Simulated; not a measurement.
**Two runs on Ta$_{2}$O$_{5}$**

System: Ta$_{2}$O$_{5}$ (C2, 7 atoms in the cell).
Method of the first run: DFT, PBEsol, dispersion d4, plane waves, PAW, no spin polarisation.

The structure derives from a Materials Project entry. Text and figures count atoms from 1; the logs count them from 0 in places.

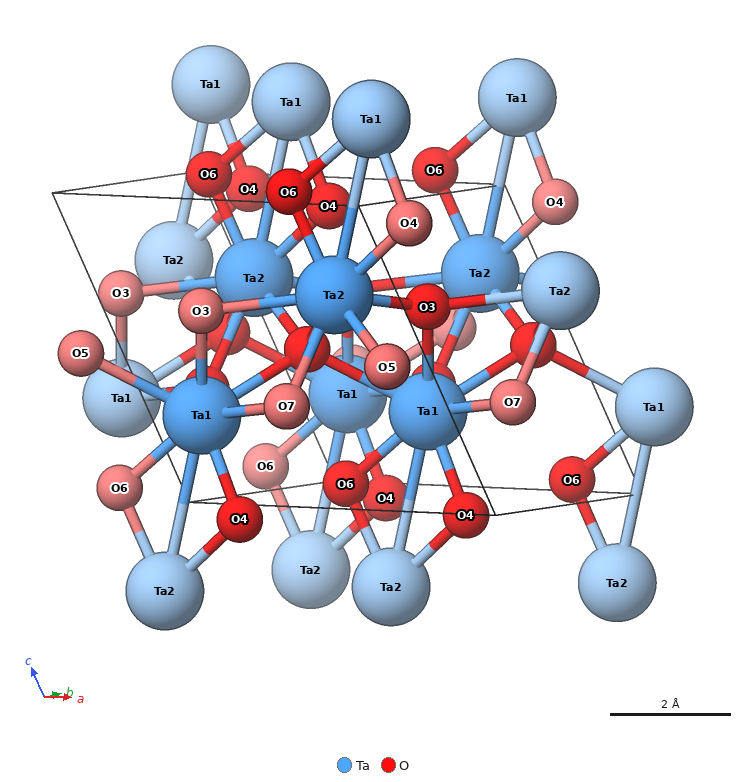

The structure (ball-and-stick view of the cell 2 times as large as that of the calculation, set on its symmetry axes, seen at an oblique angle; neighbours outside the cell are drawn fainter; atoms are numbered from 1 in the order of the input). An atom can appear more than once, as a periodic image.

Input, the first run:
```yaml
crystal:
  lattice:
    - [2.9177145546, -2.5761112693, 0.0166874682]
    - [2.9177145546, 2.5761112693, 0.0166874682]
    - [-2.6386304065, 0.0, 5.0872750641]
  atoms:
    - { symbol: Ta, position: [0.2312115468, 0.1509661098, 0.2922341406] }
    - { symbol: Ta, position: [0.8490338902, 0.7687884532, 0.7077658594] }
    - { symbol: O, position: [0.6331897694, 0.2241584648, 0.6514832749] }
    - { symbol: O, position: [0.2412721201, 0.1119475761, 0.9563142977] }
    - { symbol: O, position: [0.2723977143, 0.7276022857, 0.5] }
    - { symbol: O, position: [0.8880524239, 0.7587278799, 0.0436857023] }
    - { symbol: O, position: [0.7758415352, 0.3668102306, 0.3485167251] }
basis:
  ecutwfc: 420
kpoints:
  mp_grid: { grid: [8, 8, 6] }
hamiltonian:
  xc: pbesol
  dispersion: d4
scf:
  occupations: { method: gaussian, width: 0.05 }
output:
  forces: true
  eigenvalues: true
  stress: true
```

Command:
```bash
dft run input.yaml --threads 2 --pin off --max-ram 5120MiB --backend cpu --events-out ev --progress --plain --runs-dir out
```

Hardware: 2 threads of Arm Neoverse V1, 24 GiB of memory available, shared host.

Output, shortened to warnings, some set-up lines, iterations and results (the first run):
```
Basis set: ecut = 420 eV, 1521 PW (Γ), exchange–correlation on 54×54×80 points (8 copies of the dense FFT grid, shifted against one another)
Symmetry: 2 space group operations
k-points: 114 of 384 (time reversal used)
Initial density: superposition of atomic densities (neutral atoms: chi_scale 0, normalization atom), corrected by the library's trained network
[...]
SCF iter   1: F=—  HF=-22422.826593 eV  |F-HF|=—  |Δ(HF+E_count)|=         —  Δρ=1.98e-2  dr2=2.52e-1  ethr=1.77e-3  ⟨swp⟩=6.0  Hψ=16613  notcnv=0
SCF iter   2: F=—  HF=-22422.777700 eV  |F-HF|=—  |Δ(HF+E_count)|=   4.89e-2  Δρ=5.85e-3  dr2=1.85e-2  ethr=4.49e-4  ⟨swp⟩=2.1  Hψ=7017  notcnv=0  defer=224
SCF iter   3: F=—  HF=-22422.774969 eV  |F-HF|=—  |Δ(HF+E_count)|=   2.73e-3  Δρ=2.50e-3  dr2=2.73e-3  ethr=3.30e-5  ⟨swp⟩=2.0  Hψ=6028  notcnv=0  defer=110
SCF iter   4: F=—  HF=-22422.775308 eV  |F-HF|=—  |Δ(HF+E_count)|=   3.39e-4  Δρ=3.46e-4  dr2=9.00e-5  ethr=4.87e-6  ⟨swp⟩=3.0  Hψ=8005  notcnv=0  defer=110
SCF iter   5: F=—  HF=-22422.775329 eV  |F-HF|=—  |Δ(HF+E_count)|=   2.11e-5  Δρ=2.82e-4  dr2=4.92e-5  ethr=1.61e-7  ⟨swp⟩=2.0  Hψ=5981  notcnv=0  defer=110
SCF iter   6: F=—  HF=-22422.775322 eV  |F-HF|=—  |Δ(HF+E_count)|=   6.93e-6  Δρ=5.99e-5  dr2=2.86e-6  ethr=8.78e-8  ⟨swp⟩=2.0  Hψ=5943  notcnv=0  defer=110
SCF iter   7: F=—  HF=-22422.775322 eV  |F-HF|=—  |Δ(HF+E_count)|=   2.84e-7  Δρ=1.78e-5  dr2=2.35e-7  ethr=5.10e-9  ⟨swp⟩=2.0  Hψ=5421  notcnv=0  defer=110
SCF iter   8: F=-22422.775322 eV  HF=-22422.775322 eV  |F-HF|=2.22e-9  |Δ(HF+E_count)|=   1.53e-7  Δρ=3.80e-6  dr2=1.16e-8  ethr=1.79e-10  ⟨swp⟩=9.0  Hψ=15876  notcnv=0
SCF 1 converged in 8 iterations: F = -22422.775322 eV  dr2 = 1.16e-8
SCF converged after 8 iterations
Free energy (F): -22422.775322 eV
Harris-Foulkes:  -22422.775322 eV  (|F-HF|=2.22e-9)
Internal energy: -22422.775322 eV  (E = F + TS)
E sigma→0 (E₀):  -22422.775322 eV
Fermi energy:    12.233295 eV
--- Per-component energies (eV) ---
  E_band       = -340.949881
  E_kinetic    = 1602.989858
  E_local      = -3190.452258  (includes V_loc(G=0)·N_el)
  E_nonlocal   = 276.134309
  E_hartree    = 1126.291982
  E_xc         = -796.770820
  E_vxc        = -873.185431  (∫ρ·V_xc dr)
  E_paw        = -17306.872359  (= ΣΔE_a)
  E_vpaw       = -409.031740  (= ΣTr[D̂ρ^β])
  E_aug_tail   = 0.012440  (compensation charges beyond the density's cutoff)
  E_ewald      = -4133.969727
  E_disp       = -0.742480  (pairwise vdW)
  E_core_change = 0.603732  (= ΣΔE_core)
  E_smearing   = -0.000000  (= −TS)
  E_closure    = -0.000000  (closes the sum)
  Σ components = -22422.775322   (vs F -22422.775322, Δ=0.00e0)
--- Forces (eV/Å), atoms counted from 1 ---
  atom   1  Ta     0.01827891     0.18011117     0.33123025
  atom   2  Ta    -0.01827891     0.18011117    -0.33123025
  atom   3  O      0.10458336    -0.10008201     0.17100395
  atom   4  O      0.48658344     0.02946021    -0.10930805
  atom   5  O      0.00000000    -0.21895928    -0.00000000
  atom   6  O     -0.48658344     0.02946021     0.10930805
  atom   7  O     -0.10458336    -0.10008201    -0.17100395
  max |Σ_I F_I| component: 1.95e-5 eV/Å
--- Stress (GPa, compression-positive) ---
        3.547936      -0.000000       0.363643
       -0.000000      -5.615133      -0.000000
        0.363644      -0.000000      -0.275261
  P = ⅓ Tr σ = -0.7808 GPa (-7.808 kbar)
```

The input of the second run differs as follows (lines with − go, lines with + come):
```diff
-  dispersion: d4
```

What does this change do to the results?

The total energies belong to different models, so their difference says nothing on which is more stable or more accurate. The pressure goes from −0.78 to 0.86 GPa. The largest force goes from 0.500 to 0.522 eV/Å. The dispersion correction adds attraction between all atoms, which pulls the cell inwards and lowers the pressure. The number of SCF iterations is the same.

Output, shortened to warnings, some set-up lines, iterations and results (the second run):
```
Basis set: ecut = 420 eV, 1521 PW (Γ), exchange–correlation on 54×54×80 points (8 copies of the dense FFT grid, shifted against one another)
Symmetry: 2 space group operations
k-points: 114 of 384 (time reversal used)
Initial density: superposition of atomic densities (neutral atoms: chi_scale 0, normalization atom), corrected by the library's trained network
[...]
SCF iter   1: F=—  HF=-22422.084113 eV  |F-HF|=—  |Δ(HF+E_count)|=         —  Δρ=1.98e-2  dr2=2.52e-1  ethr=1.77e-3  ⟨swp⟩=6.0  Hψ=16613  notcnv=0
SCF iter   2: F=—  HF=-22422.035219 eV  |F-HF|=—  |Δ(HF+E_count)|=   4.89e-2  Δρ=5.85e-3  dr2=1.85e-2  ethr=4.49e-4  ⟨swp⟩=2.1  Hψ=7017  notcnv=0  defer=224
SCF iter   3: F=—  HF=-22422.032489 eV  |F-HF|=—  |Δ(HF+E_count)|=   2.73e-3  Δρ=2.50e-3  dr2=2.73e-3  ethr=3.30e-5  ⟨swp⟩=2.0  Hψ=6028  notcnv=0  defer=110
SCF iter   4: F=—  HF=-22422.032827 eV  |F-HF|=—  |Δ(HF+E_count)|=   3.39e-4  Δρ=3.46e-4  dr2=9.00e-5  ethr=4.87e-6  ⟨swp⟩=3.0  Hψ=8005  notcnv=0  defer=110
SCF iter   5: F=—  HF=-22422.032849 eV  |F-HF|=—  |Δ(HF+E_count)|=   2.11e-5  Δρ=2.82e-4  dr2=4.92e-5  ethr=1.61e-7  ⟨swp⟩=2.0  Hψ=5981  notcnv=0  defer=110
SCF iter   6: F=—  HF=-22422.032842 eV  |F-HF|=—  |Δ(HF+E_count)|=   6.93e-6  Δρ=5.99e-5  dr2=2.86e-6  ethr=8.78e-8  ⟨swp⟩=2.0  Hψ=5943  notcnv=0  defer=110
SCF iter   7: F=—  HF=-22422.032842 eV  |F-HF|=—  |Δ(HF+E_count)|=   2.84e-7  Δρ=1.78e-5  dr2=2.35e-7  ethr=5.10e-9  ⟨swp⟩=2.0  Hψ=5421  notcnv=0  defer=110
SCF iter   8: F=-22422.032842 eV  HF=-22422.032842 eV  |F-HF|=2.23e-9  |Δ(HF+E_count)|=   1.53e-7  Δρ=3.80e-6  dr2=1.16e-8  ethr=1.79e-10  ⟨swp⟩=9.0  Hψ=15876  notcnv=0
SCF 1 converged in 8 iterations: F = -22422.032842 eV  dr2 = 1.16e-8
SCF converged after 8 iterations
Free energy (F): -22422.032842 eV
Harris-Foulkes:  -22422.032842 eV  (|F-HF|=2.23e-9)
Internal energy: -22422.032842 eV  (E = F + TS)
E sigma→0 (E₀):  -22422.032842 eV
Fermi energy:    12.233295 eV
--- Per-component energies (eV) ---
  E_band       = -340.949881
  E_kinetic    = 1602.989858
  E_local      = -3190.452258  (includes V_loc(G=0)·N_el)
  E_nonlocal   = 276.134309
  E_hartree    = 1126.291982
  E_xc         = -796.770820
  E_vxc        = -873.185431  (∫ρ·V_xc dr)
  E_paw        = -17306.872359  (= ΣΔE_a)
  E_vpaw       = -409.031740  (= ΣTr[D̂ρ^β])
  E_aug_tail   = 0.012440  (compensation charges beyond the density's cutoff)
  E_ewald      = -4133.969727
  E_core_change = 0.603732  (= ΣΔE_core)
  E_smearing   = -0.000000  (= −TS)
  E_closure    = -0.000000  (closes the sum)
  Σ components = -22422.032842   (vs F -22422.032842, Δ=0.00e0)
--- Forces (eV/Å), atoms counted from 1 ---
  atom   1  Ta     0.01787755     0.17180572     0.34124635
  atom   2  Ta    -0.01787755     0.17180572    -0.34124635
  atom   3  O      0.10661830    -0.09382567     0.18247804
  atom   4  O      0.50888877     0.02786460    -0.11465464
  atom   5  O      0.00000000    -0.21166982    -0.00000000
  atom   6  O     -0.50888877     0.02786460     0.11465464
  atom   7  O     -0.10661830    -0.09382567    -0.18247804
  max |Σ_I F_I| component: 1.95e-5 eV/Å
--- Stress (GPa, compression-positive) ---
        5.214474      -0.000000       0.375189
       -0.000000      -4.015818      -0.000000
        0.375189      -0.000000       1.381337
  P = ⅓ Tr σ = 0.8600 GPa (8.600 kbar)
```

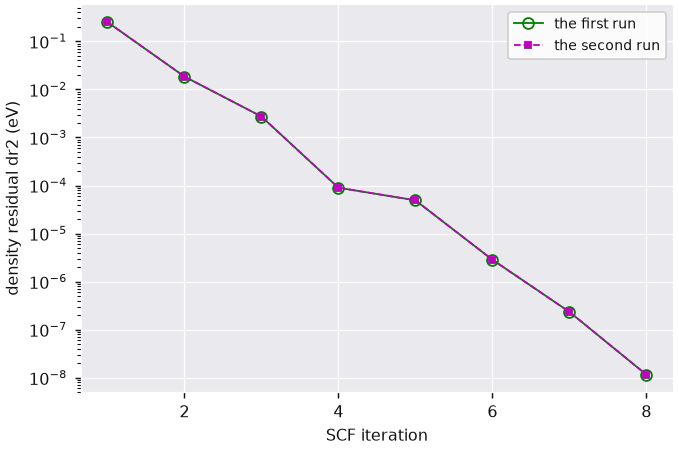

Convergence of the two runs: density residual dr2 against the SCF iteration. The first run takes 8 iterations in all, and the second run takes 8.

The two runs side by side:

| quantity | the first run | the second run |
| --- | --- | --- |
| outcome | converged | converged |
| free energy per atom (eV) | −3203.2536 | −3203.1475 |
| gap on the mesh (eV) | 2.32 | 2.32 |
| pressure (GPa) | −0.78 | 0.86 |
| largest force (eV/Å) | 0.500 | 0.522 |
| SCF iterations | 8 | 8 |
| irreducible k-points | 114 | 114 |
| plane waves at Γ | 1521 | 1521 |
| wall time (shared host) | 14 s | 14 s |

For both runs: Spin–orbit coupling is left out, which matters for Ta.
